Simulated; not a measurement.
Convergence test: the k-point mesh is varied and all else is held.
- system: YTe (Fm-3m, 2 atoms in the cell)
- method: unnamed code, DFT, PBE, PAW with the program's default frozen-core files, scalar-relativistic; cutoff 420 eV, Fermi–Dirac smearing of 0.05 eV
ΔE is the free energy less its value at the densest setting, 17×17×17.
Dashed lines or grey bands mark the tolerance: 0.1 GPa.
Values: 4×4×4, 6×6×6, 9×9×9 and 17×17×17.

### How do the results converge (to 1 meV/atom and 0.1 GPa)?

The free energy at the last setting but one, 9×9×9, is still more than 1 meV/atom from the densest setting's value, so the scan doesn't show it converged. It is off by −8.4 meV/atom at 4×4×4, −2.7 meV/atom at 6×6×6 and −2.7 meV/atom at 9×9×9. The pressure is within 0.1 GPa of the densest setting's value at every setting shown, 4×4×4 included. The largest deviation is 0.06 GPa.

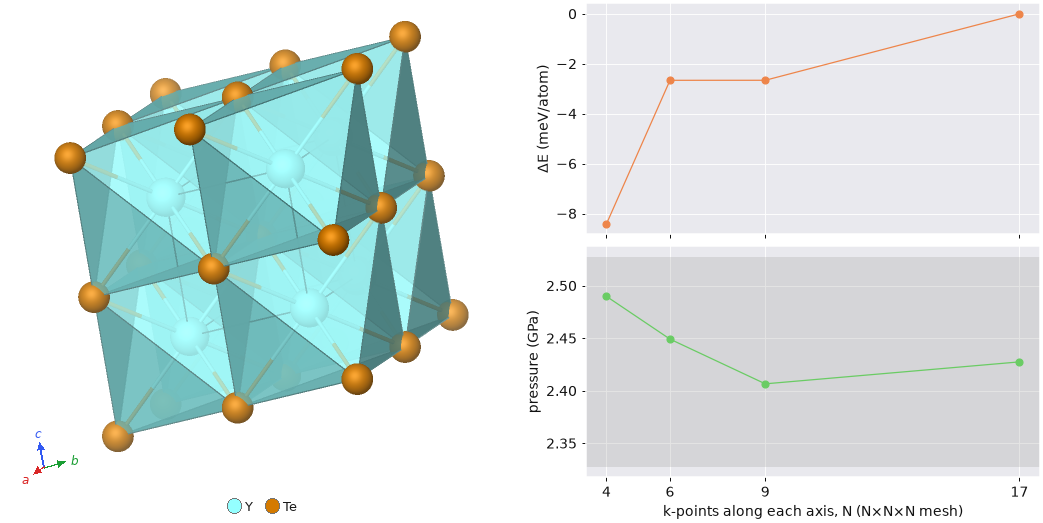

Beside the plot: the structure.

Time and hardware: 4 timed runs behind this (inputs of 2 atoms) needed 3 to 18 s of wall time each, on one thread of Arm Neoverse V1. The hosts were shared with other jobs. The program was a development build.
